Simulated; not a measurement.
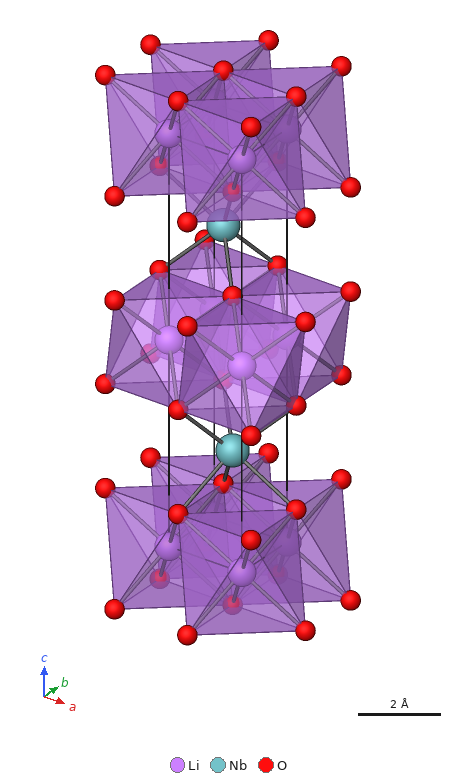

**Figure 1.** The structure (polyhedral view of the cell of the calculation, seen slightly off an axis; polyhedra are completed across the faces of the cell).

**Single-point calculation of LiNbO2**

- system: LiNbO2 (P6₃/mmc, 8 atoms in the cell)
- method: DFT, PBE, plane waves, PAW, no spin polarisation

The structure comes from a database or a generator, so it may or may not be a known phase. Some settings of this run were made unusual or wrong on purpose.

### The input
```yaml
crystal:
  lattice:
    - [2.9203236616, 0.0, 0.0]
    - [-1.4601618308, 2.5290744782, 0.0]
    - [0.0, 0.0, 10.5319508737]
  atoms:
    - { symbol: Li, position: [0.0, 0.0, 0.0] }
    - { symbol: Li, position: [0.0, 0.0, 0.5] }
    - { symbol: Nb, position: [0.3333333333, 0.6666666667, 0.75] }
    - { symbol: Nb, position: [0.6666666667, 0.3333333333, 0.25] }
    - { symbol: O, position: [0.3333333333, 0.6666666667, 0.1238083848] }
    - { symbol: O, position: [0.6666666667, 0.3333333333, 0.6238083848] }
    - { symbol: O, position: [0.3333333333, 0.6666666667, 0.3761916152] }
    - { symbol: O, position: [0.6666666667, 0.3333333333, 0.8761916152] }
basis:
  ecutwfc: 420
kpoints:
  mp_grid: { grid: [12, 12, 4] }
hamiltonian:
  xc: pbe
scf:
  occupations: { method: fixed }
  max_iter: 75
output:
  forces: true
  eigenvalues: true
  stress: true
```

Machine: 1 thread of Arm Neoverse V2, 24 GiB of memory available, shared host.

Launched with:
```bash
dft run input.yaml --threads 1 --pin off --max-ram 2560MiB --backend cpu --events-out ev --progress --plain --runs-dir out
```

### The program's output
```
Engine: dft, aarch64-unknown-linux-gnu
Pseudopotentials: kind: paw
Pseudopotential: Li, paw, valence charge 3, recommended cutoff 420 eV (normal), Li.paw
Pseudopotential: Nb, paw, valence charge 13, recommended cutoff 420 eV (normal), Nb.paw
Pseudopotential: O, paw, valence charge 6, recommended cutoff 420 eV (normal), O.paw
Functional definition: PBE
  parameter kappa = 0.804
  parameter beta = 0.06672455060314922
  exchange = pbe_x(kappa = kappa, mu = beta*pi^2/3)
  correlation = pbe_c(beta = beta)
Crystal: 8 atoms, lattice volume = 77.786 Å³
Basis set: ecut = 420 eV, 1523 PW (Γ), exchange–correlation on 40×40×144 points (8 copies of the dense FFT grid, shifted against one another)
Bands: 36, of which v1, the nominal top of the filled ones, is band 28 counted from 1 (27 counted from 0)
Symmetry: 24 space group operations
Space group: P63/mmc (ITA 194), of the structure as read, at distance tolerance 4.3e-5 Å
k-points: 57 of 576
Non-local potential: Li, projectors of the file, l = 0: 3, l = 1: 2, l = 2: 1
Non-local potential: Nb, projectors of the file, l = 0: 3, l = 1: 2, l = 2: 2, l = 3: 1
Non-local potential: O, projectors of the file, l = 0: 2, l = 1: 2, l = 2: 1
PAW form: soft (Blöchl's): semilocal exchange-correlation on the pseudo side does not see the compensation charge
PAW one-centre angular grid: Li, 110 points (default); XC on 64 Gauss nodes
PAW one-centre angular grid: Nb, 590 points (default); XC on 64 Gauss nodes
PAW one-centre angular grid: O, 110 points (default); XC on 64 Gauss nodes
Initial density: superposition of atomic densities (neutral atoms: chi_scale 0, normalization atom), corrected by the library's trained network
Initial wavefunctions: pseudopotential atomic-orbital guess
Functional: x = pbe(κ = 0.804, μ = 0.2195149727645171), c = pbe(β = 0.06672455060314922)
SCF iter   1: F=—  HF=-11792.932329 eV  |F-HF|=—  |Δ(HF+E_count)|=         —  Δρ=8.87e-3  dr2=3.26e-2  ethr=1.77e-3  ⟨swp⟩=4.9  Hψ=7726  notcnv=0  defer=297
preconditioner: auto → Resta (q_TF=auto, 2.583 Å⁻¹)  ε∞=6.0  [insulator: Δε(μ)=1.664 eV  Ē_g=11.329 eV  n_scr=26 (ndim 8)  ℏωp=25.3 eV  f_vac=0.000  ε∞_Penn≈6.0]
SCF iter   2: F=—  HF=-11792.931088 eV  |F-HF|=—  |Δ(HF+E_count)|=   1.24e-3  Δρ=4.46e-3  dr2=6.23e-3  ethr=5.82e-5  ⟨swp⟩=2.0  Hψ=2654  notcnv=0  defer=336
SCF iter   3: F=—  HF=-11792.932634 eV  |F-HF|=—  |Δ(HF+E_count)|=   1.55e-3  Δρ=1.78e-3  dr2=1.55e-3  ethr=1.11e-5  ⟨swp⟩=2.0  Hψ=2859  notcnv=0  defer=282
automatic band count: iteration 3 solves 35 bands in place of 36: the levels show a gap, and the empty bands left out lie too high to hold charge; the band table lists the bands solved (type scf.n_extra_bands for more)
SCF iter   4: F=—  HF=-11792.932944 eV  |F-HF|=—  |Δ(HF+E_count)|=   3.10e-4  Δρ=3.67e-4  dr2=6.18e-5  ethr=2.78e-6  ⟨swp⟩=2.1  Hψ=2747  notcnv=0  defer=283
SCF iter   5: F=—  HF=-11792.932809 eV  |F-HF|=—  |Δ(HF+E_count)|=   1.35e-4  Δρ=6.48e-5  dr2=2.43e-6  ethr=1.10e-7  ⟨swp⟩=2.0  Hψ=2720  notcnv=0  defer=128
SCF iter   6: F=-11792.932811 eV  HF=-11792.932811 eV  |F-HF|=2.15e-8  |Δ(HF+E_count)|=   1.67e-6  Δρ=1.18e-5  dr2=8.70e-8  ethr=1.79e-10  ⟨swp⟩=8.5  Hψ=10397  notcnv=0
SCF 1 converged in 6 iterations: F = -11792.932811 eV  dr2 = 8.70e-8
  greatest PAW one-centre occupation: 1.000 electrons in one spin orbital (limit 2), on the Li atom at site 1 (counted from 0), in its partial waves of l = 0
```

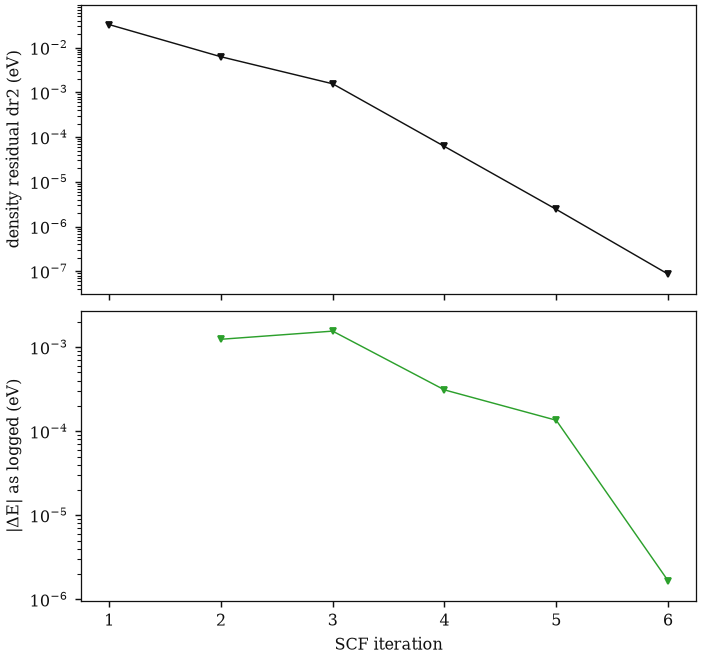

**Figure 2.** Convergence of the self-consistent field: density residual dr2 and size of the energy change against the SCF iteration. The residual falls at every step.

```
SCF converged after 6 iterations
Free energy (F): -11792.932811 eV
Harris-Foulkes:  -11792.932811 eV  (|F-HF|=2.15e-8)
Internal energy: -11792.932811 eV  (E = F + TS)
E sigma→0 (E₀):  -11792.932811 eV
Fermi energy:    13.211645 eV
--- Per-component energies (eV) ---
  E_band       = -342.990462
  E_kinetic    = 1540.788260
  E_local      = -3293.558677  (includes V_loc(G=0)·N_el)
  E_nonlocal   = 360.890471
  E_hartree    = 1133.204640
  E_xc         = -672.177993
  E_vxc        = -836.320827  (∫ρ·V_xc dr)
  E_paw        = -6819.728070  (= ΣΔE_a)
  E_vpaw       = -381.202440  (= ΣTr[D̂ρ^β])
  E_aug_tail   = 0.009831  (compensation charges beyond the density's cutoff)
  E_ewald      = -4042.361273
  E_smearing   = -0.000000  (= −TS)
  E_closure    = -0.000000  (closes the sum)
  Σ components = -11792.932811   (vs F -11792.932811, Δ=0.00e0)
--- Forces (eV/Å), atoms counted from 1 ---
  atom   1  Li     0.00000000     0.00000000     0.00000000
  atom   2  Li     0.00000000     0.00000000     0.00000000
  atom   3  Nb    -0.00000000    -0.00000000     0.00000000
  atom   4  Nb     0.00000000     0.00000000     0.00000000
  atom   5  O     -0.00000000     0.00000000     0.00005550
  atom   6  O      0.00000000    -0.00000000     0.00005550
  atom   7  O      0.00000000     0.00000000    -0.00005550
  atom   8  O      0.00000000    -0.00000000    -0.00005550
  max |Σ_I F_I| component: 6.48e-17 eV/Å
--- Stress (GPa, compression-positive) ---
       -0.006708      -0.000000       0.000000
        0.000000      -0.006708       0.000000
        0.000000       0.000000      -0.007412
  P = ⅓ Tr σ = -0.0069 GPa (-0.069 kbar)
--- Band table (eV; the first three rows and the last of 57) ---
  k-point 0: bands = ["-42.6097", "-42.6097", "-32.7023", "-32.7020", "-18.9765", "-18.9756", "-18.0823", "-18.0823", "-18.0823", "-18.0823", "-7.1462", "-6.9713", "-5.9934", "-5.7711", "5.3043", "6.2032", "8.0364", "8.1707", "8.1707", "8.2081", "8.2081", "8.8636", "8.8636", "8.9409", "8.9409", "9.5798", "12.7866", "13.2116", "14.8440", "14.8440", "14.9217", "14.9217", "16.1388", "16.1486", "16.1486"]
  k-point 1: bands = ["-42.6097", "-42.6097", "-32.7023", "-32.7021", "-18.9764", "-18.9757", "-18.0823", "-18.0823", "-18.0823", "-18.0823", "-7.1241", "-7.0014", "-5.9565", "-5.8002", "5.4001", "6.0104", "8.1758", "8.1758", "8.2022", "8.2022", "8.3073", "8.8757", "8.8757", "8.9302", "8.9302", "9.3683", "12.8743", "13.1691", "14.8554", "14.8554", "14.9104", "14.9104", "16.1442", "16.1612", "16.1612"]
  k-point 2: bands = ["-42.6097", "-42.6097", "-32.7022", "-32.7022", "-18.9761", "-18.9761", "-18.0823", "-18.0823", "-18.0823", "-18.0823", "-7.0666", "-7.0666", "-5.8745", "-5.8745", "5.6641", "5.6641", "8.1885", "8.1885", "8.1885", "8.1885", "8.8602", "8.8602", "8.9031", "8.9031", "8.9031", "8.9031", "13.0429", "13.0429", "14.8830", "14.8830", "14.8830", "14.8830", "16.1618", "16.1618", "16.1917"]
  k-point 56: bands = ["-42.4057", "-42.4057", "-32.6747", "-32.6747", "-19.1087", "-19.1087", "-18.8834", "-18.8834", "-18.5662", "-18.5662", "-6.2383", "-6.2383", "-5.7893", "-5.7893", "5.7303", "5.7303", "6.8158", "6.8158", "7.0786", "7.0786", "7.5388", "7.5388", "8.4459", "8.4459", "8.4517", "8.4517", "12.6365", "12.6365", "15.2949", "15.2949", "17.1322", "17.1322", "17.2933", "17.2933", "17.3531"]
```

### Outcome

| quantity | value |
| --- | --- |
| outcome | converged |
| space group (tolerance 0.01 Å) | P6₃/mmc (194) |
| electrons treated | 56 |
| free energy | −11792.9328 eV |
| Fermi energy | 13.212 eV |
| gap on the k-point mesh | 1.63 eV |
| pressure | −0.01 GPa |
| largest force (length of the vector) | under 0.001 eV/Å |
| wall time | 7.4 s |
| peak memory | 0.39 GiB |

### Notes

The input was spoiled on purpose: fixed occupations whatever the gap (`scf.occupations`). It hardly changed the energy here: the run converged to that of the sound run within 1 meV per atom.
